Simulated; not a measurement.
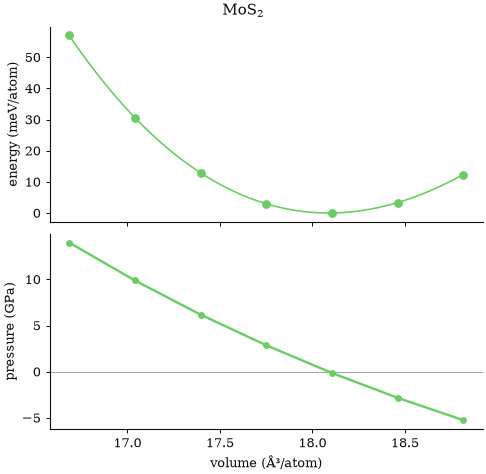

The plot gives the computed energy and pressure against volume for MoS₂, space group R-3m (No. 166).

Cell as given: a = 6.383 Å, b = 6.383 Å, c = 6.383 Å, α = 28.76°, β = 28.76°, γ = 28.76°; 3 atoms.

Computed with an electronic-structure code: plane-wave DFT, no spin polarisation; energies at scaled volumes of the given cell, shape and fractions fixed, counted from the fit's minimum, third-order Birch-Murnaghan fit. Level: PBEsol.

```csv
setting,value
k mesh,10×10×10
occupations,Fermi–Dirac
smearing width,0.05 eV
potentials,built-in PAW
wave cutoff,420 eV
density cutoff,1680 eV
```

How stiff is the solid, and where is its volume at rest?

Answer. A third-order Birch–Murnaghan fit gives V0 = 18.09 Å³/atom, B0 = 145 GPa and B′ = 4.4.

How does the pressure vary with volume?

Answer. It falls from 13.98 GPa at volume 16.685 Å³/atom to −5.25 GPa at 18.815 Å³/atom, and changes sign near 18.09 Å³/atom.

Limits of the calculation: shape and atomic fractions are frozen while scaling, which makes layered, chain and framework solids too stiff.

The computed values:

```
volume (Å³/atom)  energy (meV/atom)  pressure (GPa)
          16.685              56.98           13.98
          17.040              30.63            9.88
          17.395              12.91            6.18
          17.750               2.96            2.86
          18.105               0.01           -0.14
          18.460               3.34           -2.83
          18.815              12.33           -5.25
```

Run time: a run of the PBEsol equation of state behind this (3 atoms in its input) took 37 s of wall time on one thread of Intel Xeon at 2.3 GHz. The host was shared, so the time is rough. The program was a development build.
